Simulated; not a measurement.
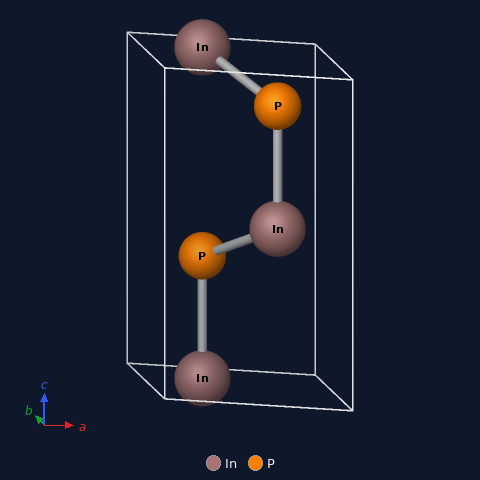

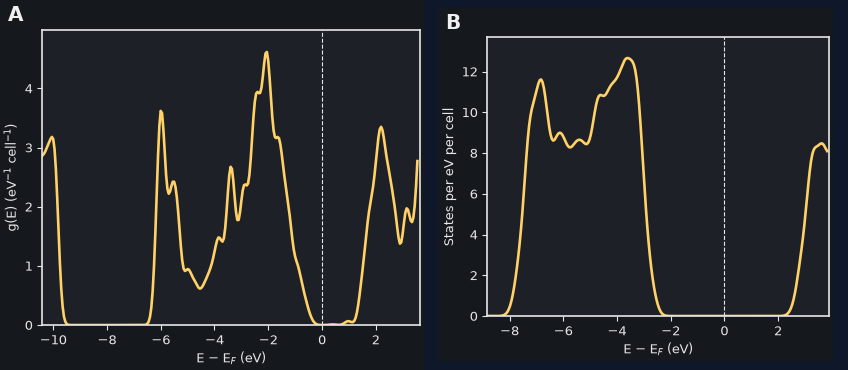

The first picture shows a structure, the second two computed total densities of states of different materials (energies from the Fermi level, put mid-gap where there is a gap; curves built from the levels of the k mesh are broadened by Gaussians of 0.3 to 0.4 eV). The structure was calculated with DFT, r2SCAN, plane waves, PAW, no spin polarisation.

Question: Which plot belongs to the structure shown?

Answer: A. The structure is InP, space group P6_3mc, 4 atoms in the cell, wurtzite type, uniaxial (z) strain +3.0%, and the calculation gives a gap of 0.8 eV. The other plot: B is ZrO2, space group P2_1/c, 12 atoms in the cell, epitaxial (xy) strain +2.0% (HSE06, gap 5.1 eV).

Time and hardware: of two timed runs behind this, the shorter took 12 s of wall time and the longer 1.8 min, on 2 threads of AMD EPYC 7R13 (Zen 3), plus one NVIDIA H100 GPU for one of the runs. Shared hosts; development build.
